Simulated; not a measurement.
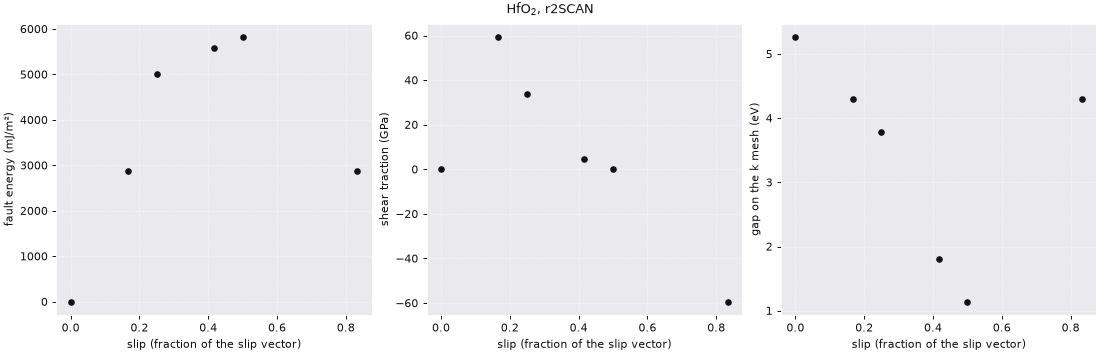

Plotted: fault energy, shear traction and gap on the k mesh against slip for HfO₂, space group P4_2/nmc (No. 137).

Starting cell:
```xyz
12
Lattice="-3.5768 0.0000 0.0000 0.0000 -3.5768 0.0000 0.0000 0.0000 10.4053" Properties=species:S:1:pos:R:3 pbc="T T T"
Hf   -1.7884   -1.7884    9.8950
Hf   -1.7884   -1.7884    4.6923
Hf   -3.5768   -3.5768    7.2936
Hf   -3.5768   -3.5768    2.0910
O    -3.5768   -1.7884    0.5102
O    -3.5768   -1.7884    5.7129
O    -1.7884    0.0000    1.0704
O    -1.7884    0.0000    6.2731
O    -1.7884   -3.5768    8.8744
O    -1.7884   -3.5768    3.6717
O     0.0000   -1.7884    8.3142
O     0.0000   -1.7884    3.1115
```

Method: rigid slide of a crystal across a plane by tilting cell vector c, one fault a cell, unrelaxed, by plane-wave density functional theory with PAW datasets, free energies less that of the undisturbed cell; scalar-relativistic. Level: r2SCAN, no spin polarisation.

wave cutoff 500 eV; k mesh 6×6×3; occupations Gaussian; smearing width 0.05 eV; k shift (0, 0, 0) (mesh steps); start relaxed; height of the cut 0 (fraction of cell vector c); slip vector (1, -1) (multiples of cell vectors a and b).

The points at slip 0.6667 and 0.8333 follow from computed ones by symmetry.

The points at slip 0.0833, 0.3333 and 0.6667 are left out of the plot. What values does the calculation give there?

```
slip (fraction of the slip vector)  fault energy (mJ/m²)  shear traction (GPa)  gap on the k mesh (eV)
                            0.0833                 736.4                    36                   5.132
                            0.3333                5590.9                     0                   3.046
                            0.6667                5590.9                     0                   3.046
```

Limits of the calculation: atoms far too close at some points of the scan; odd k mesh can miss points on the zone edge.

Run times: 7 of the runs behind this (r2SCAN single point; inputs of 12 atoms) needed 16 to 71 s of wall time each (median 60 s), on 2 threads of virtual AMD Turin (Zen 5). Launch command: `dft run input.yaml --threads 2 --pin off --max-ram 5120MiB --backend cpu --events-out ev --progress --plain --runs-dir out`. The hosts were shared, so the times are rough. The program was a development build.
